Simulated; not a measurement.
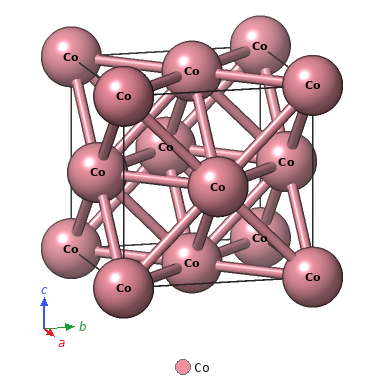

System: Co, space group Fm-3m (No. 225). The picture shows the conventional cell.

Structure:
```xyz
1
Lattice="0.0000 1.7567 1.7567 1.7567 0.0000 1.7567 1.7567 1.7567 0.0000" Properties=species:S:1:pos:R:3 pbc="T T T"
Co    0.0000    0.0000    0.0000
```

Computed with an electronic-structure code: periodic Kohn-Sham DFT of a crystal at fixed atoms, scaled to the stated factor times the given cell; pressure positive in compression, energy less spherical unpolarised free atoms. Level: PBE, collinear spin. The state reached is ferromagnetic.

- method: all-electron LAPW
- relativity: scalar
- k mesh: 18×18×18
- occupations: Fermi–Dirac
- smearing width: 0.05 eV
- basis error target: 1 (meV/atom)
- nucleus: Gaussian

V(given) is 10.84 Å³/atom.

What does the calculation give for the energy less free atoms and pressure against V/V(given)? The V/V(given) takes the values 0.950, 0.975, 1.000, 1.025, 1.050.

A third-order Birch–Murnaghan fit gives V0 = 10.89 Å³/atom, B0 = 212 GPa and B′ = 5.9. The energy less free atoms is −8.2570 eV/atom at V/V(given) 0.950 and −8.2682 eV/atom at 1.050; the lowest computed point is at V/V(given) 1.000 (−8.2812 eV/atom), and no other minimum shows. The pressure falls from 13.9 GPa at V/V(given) 0.950 to −8.1 GPa at 1.050, and changes sign near 1.005.

```csv
V/V(given),energy less free atoms (eV/atom),pressure (GPa)
0.950,-8.2570,13.9
0.975,-8.2746,7.0
1.000,-8.2812,1.0
1.025,-8.2786,-4.0
1.050,-8.2682,-8.1
```

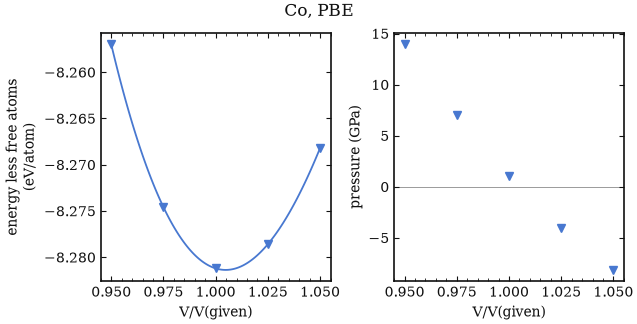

Keep in mind: the moment on Co can depend on the start.

Timing: 5 timed runs behind this took 26 to 32 s of wall time each (median 27 s), on one thread of Arm Neoverse V2. Launch command: `dft run input.yaml --threads 1 --pin off --max-ram 3072MiB --backend cpu --events-out ev --progress --plain --runs-dir out`. The hosts were shared, so the times are rough. The program was a development build.
